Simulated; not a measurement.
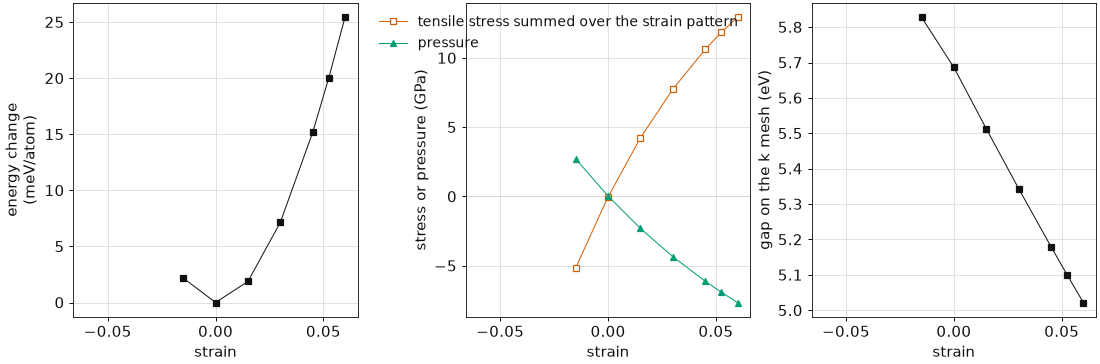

The plot gives the computed energy change, tensile stress summed over the strain pattern, pressure and gap on the k mesh against strain for MgO, space group Fm-3m (No. 225).

Structure:
```xyz
2
Lattice="0.0000 2.1021 2.1021 2.1021 0.0000 2.1021 2.1021 2.1021 0.0000" Properties=species:S:1:pos:R:3 pbc="T T T"
Mg    0.0000    0.0000    0.0000
O     2.1021    2.1021    2.1021
```

How it was computed, with an electronic-structure code: homogeneous strain of a crystal along one Voigt pattern with engineering shear, fractional coordinates fixed, by plane-wave density functional theory with PAW datasets, free energies less that of the undisturbed cell, pressure positive in compression; scalar-relativistic. Level: r2SCAN, no spin polarisation.

```
       setting                                                          value
   wave cutoff                                                         500 eV
        k mesh                                                       10×10×10
   occupations                                                       Gaussian
smearing width                                                        0.05 eV
       k shift                                         (0, 0, 0) (mesh steps)
         start                                                        relaxed
strain pattern  (0, 0, 1, 0, 0, 0) (xx yy zz yz xz xy with engineering shear)
```

The points at strain −0.0600, −0.0450 and −0.0300 are left out of the plot. What values does the calculation give there?

| strain | energy change (meV/atom) | tensile stress summed over the strain pattern (GPa) | pressure (GPa) | gap on the k mesh (eV) |
| --- | --- | --- | --- | --- |
| −0.0600 | 41.94 | −27.2 | 13.4 | 6.258 |
| −0.0450 | 22.14 | −18.6 | 9.3 | 6.116 |
| −0.0300 | 9.25 | −11.3 | 5.8 | 5.972 |

Run times: 10 of the runs behind this (r2SCAN single point; inputs of 2 atoms) took 2.6 to 4.3 s of wall time each (median 3.5 s), on one thread of Arm Neoverse V1. Launch command: `dft run input.yaml --threads 1 --pin off --max-ram 2560MiB --backend cpu --events-out ev --progress --plain --runs-dir out`. The hosts were shared with other jobs. The program was a development build.
